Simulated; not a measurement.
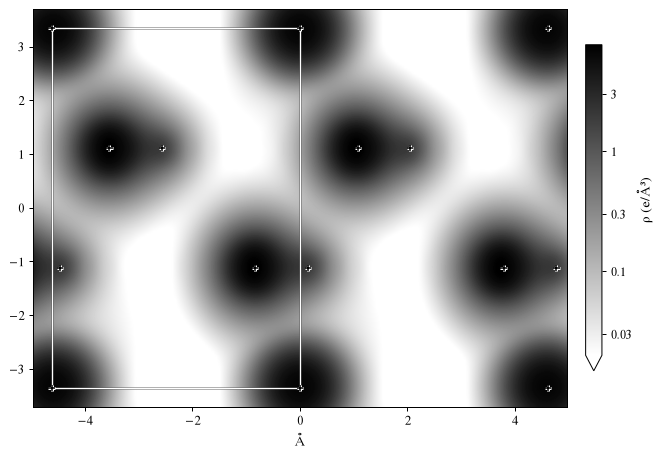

The valence pseudo-density on a plane through atoms (crosses mark nuclei in the plane).

Level of theory: DFT LDA, plane waves, PAW.

Candidates:
A. SnO, a = 3.35 Å, b = 4.22 Å, c = 5.67 Å, α = 90.00°, β = 90.00°, γ = 90.00°. Space group P1; a structure from a database of computed crystals, not necessarily the ambient phase.
B. Li2RhO3, a = 5.09 Å, b = 8.68 Å, c = 5.08 Å, α = 90.00°, β = 109.78°, γ = 90.00°. Space group C2/m; a structure from a database of computed crystals, not necessarily the ambient phase; computed without spin polarisation.
C. CaH2O2, a = 3.87 Å, b = 3.87 Å, c = 4.62 Å, α = 90.00°, β = 90.00°, γ = 120.00°. Space group P3m1; a structure from a database of computed crystals, not necessarily the ambient phase.

Which candidate gave the map?

Candidate C: CaH2O2 on the (110) plane of the conventional cell, which holds Ca, H and O. O–H (0.98 Å): ρ at the midpoint is about 3.6 e/Å³. Ca–O (2.38 Å): ρ is about 0.27 e/Å³ halfway.

Cost: 3 timed runs behind this (inputs of 4 to 12 atoms) needed 3.3 to 50 s of wall time each, on one thread of Arm Neoverse V1. The hosts were shared, so the times are rough. The program was a development build.
